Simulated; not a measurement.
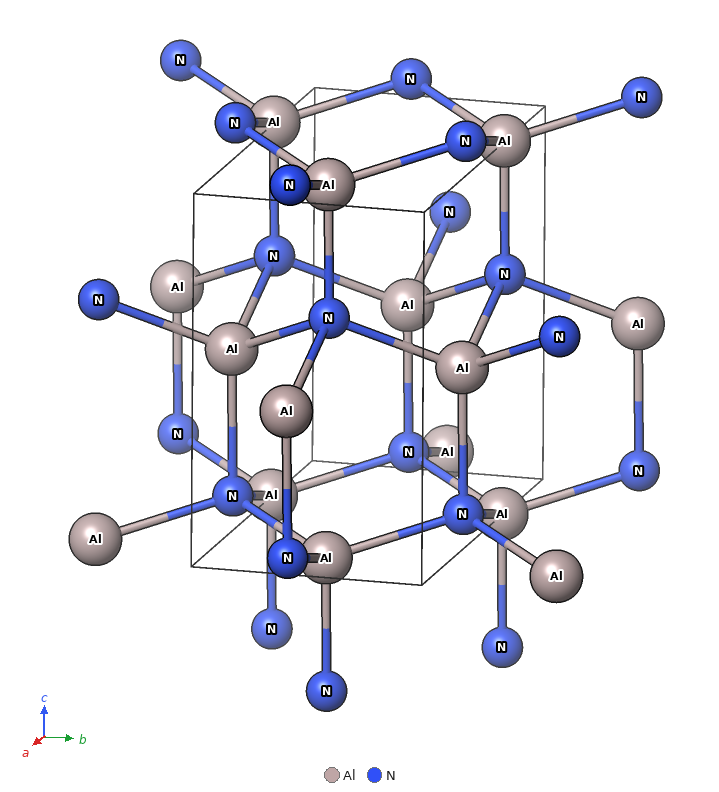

Drawn in the ball-and-stick manner and seen slightly off an axis. Lines trace the edges of the conventional unit cell. Outside the box, the atoms bonded to those within are drawn.

The lattice constants are a = 5.478 Å, b = 3.155 Å, c = 5.041 Å, α = 90.00°, β = 91.30°, γ = 90.00°.

The composition is AlN.

Which Bravais lattice does it have?

Base-centred monoclinic.

Space group?

Cm (No. 8), with Al on 2a, Al on 2a, N on 2a and N on 2a.

Describe the environment of the N atoms.

Each N has four Al in a distorted tetrahedral arrangement at about 1.8 to 2.1 Å.

What are the neighbours of Al?

Four N in a distorted tetrahedral arrangement at about 1.8 to 2.1 Å.

What is the topology of the bonding, in broad terms?

The bonds build a three-dimensional framework.

Starting structure: a structure as deposited in the Crystallography Open Database. The cell was then strained or its atoms displaced on purpose. It was the input of a calculation with the program.

At this level of theory the cell isn't at rest (stretched, at -5 GPa and force components up to 3.4 eV/Å), so its distances can differ from those at equilibrium, the more so the softer the solid.

Cost: the PBEsol single point behind this (4 atoms in its input) took 12 s (wall time) on one thread (processor not recorded). The program was a development build.
